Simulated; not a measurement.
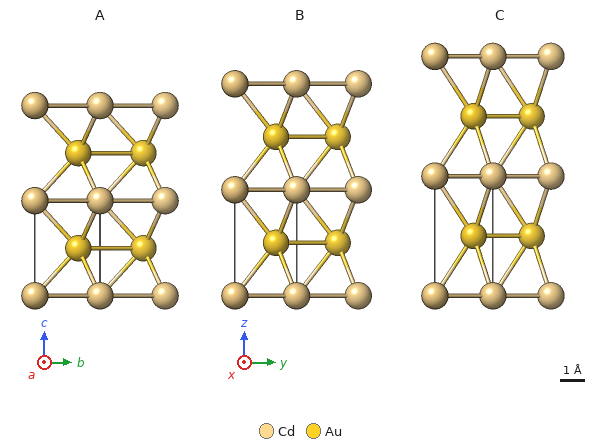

A scan of a crystal of CdAu (P-6m2): the ratio of the cell's length along z to its lengths across, counted as 1 for the reference, is changed at fixed volume (a c/a path), with the atoms kept at their fractional coordinates. x, y and z are the Cartesian axes of the input. Style: ball-and-stick. Shown: the cell of the calculation, repeated 3 × 2 × 2 with one cell outlined, along the a axis.

Level of theory: DFT LDA, scalar-relativistic, plane waves, PAW. (plane-wave cutoff 420 eV; k-point mesh 21 × 21 × 12; occupations gaussian; smearing width 0.15 eV; no spin polarisation). Energies (free energies at the smearing named) are counted from the cell as listed in its source, which wasn't relaxed.

### Order these geometries by energy, lowest first.

Lowest first: B (the relative ratio 1.00, 0.0 meV/atom), A (the relative ratio 0.85, 8.8 meV/atom), C (the relative ratio 1.20, 55.7 meV/atom). Over the whole scan: of the computed points the lowest is at the relative ratio 0.92, −2.1 meV/atom. The end points stand at 8.8 meV/atom (0.85) and 55.7 meV/atom (1.20). The unrelaxed reference is under a pressure of −7.6 GPa. The distortion keeps the space group P-6m2. At the relative ratio 1.20 the cell of the drawing goes a 3.090 → 2.908 Å, b 3.090 → 2.908 Å, c 4.601 → 5.196 Å.

Timing: 5 of the runs behind this (LDA single point; inputs of 2 atoms) took 6 to 11 s of wall time each (median 7.8 s), on one thread (processor not recorded). The program was a development build.
